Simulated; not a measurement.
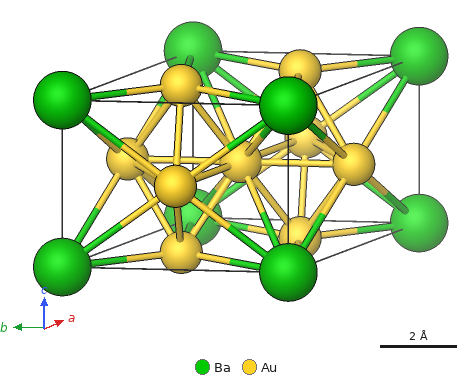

An orthographic ball-and-stick view of the structure, from a general direction. The frame is the conventional unit cell; atoms at its boundary are shown with their periodic copies.

What is the chemical formula?

Answer. BaAu5. The cell holds 1 Ba, 5 Au, counting shared atoms by their share.

State the space group and its number.

Answer. P6/mmm (No. 191), with Ba on 1a, Au on 2c and Au on 3g.

Which textbook structure type do you recognise?

Answer. CaCu₅ type.

In how many dimensions do the bonds extend?

Answer. The bonds build a three-dimensional framework.

The structure comes from a structure based on an entry of the Crystallography Open Database. It was relaxed at fixed volume with the program, DFT PBE, scalar-relativistic, plane waves, PAW.

Time and hardware: the PBE fixed-volume relaxation behind this (6 atoms in its input) took 2 min of wall time on one thread of Intel Xeon Platinum 8375C (Ice Lake). The host was shared, and the program was a development build.
